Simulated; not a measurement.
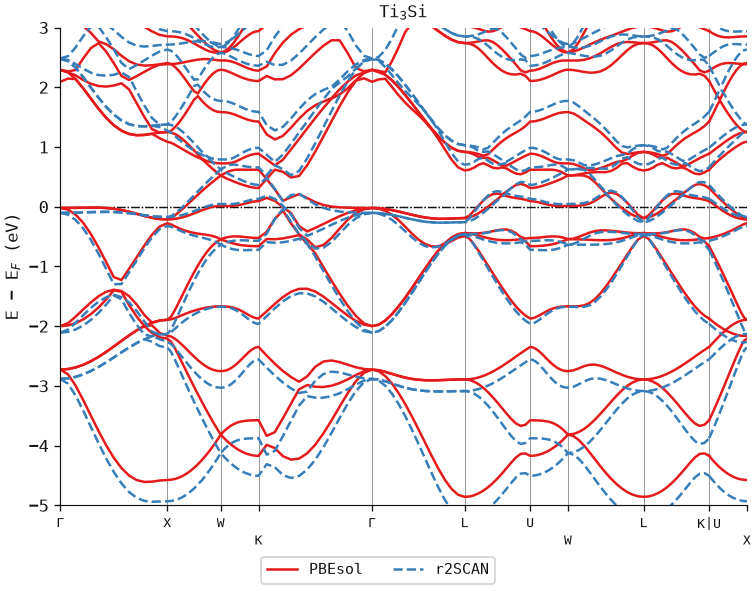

Band structures of Ti3Si, space group Fm-3m (No. 225), 4 atoms in the primitive cell (cubic a = 6.289 Å), by two methods on the same cell. Each is counted from its own Fermi level.

How do the methods compare?

Both give a metal. Levels within 1 eV of the Fermi level differ by 0.06 eV on average and by 0.12 eV at most (between X and W). Filled levels 1 to 5 eV under it lie 0.20 eV higher on average in PBEsol than in r2SCAN.

Settings. PBEsol: PseudoDojo standard (PBEsol files), no spin polarisation, no spin-orbit coupling, 7×7×7 k mesh, 1143 eV cutoff, Fermi-Dirac smearing of 0.05 eV. r2SCAN: built-in PAW, no spin polarisation, no spin-orbit coupling, 4×4×4 k mesh, 500 eV cutoff, Fermi-Dirac smearing of 0.05 eV.

The cell is at −2 GPa in r2SCAN and −5 GPa in PBEsol. The cell comes from a database of computed structures, and whether it is the stable form of this composition wasn't checked. r2SCAN: the k mesh is coarse, so the values aren't converged. r2SCAN: the PAW data sets were made with another functional. PBEsol: with so many states at the Fermi level a magnetic or distorted state may lie lower.

Wall time of the runs with 4 atoms in the input: r2SCAN band structure, 3.2 s on 2 threads of Intel Xeon 6975P-C (Granite Rapids); PBEsol band structure, 13 s on 2 threads of Arm Neoverse V1. This isn't a like-for-like benchmark. The hosts were shared, and the program was a development build.
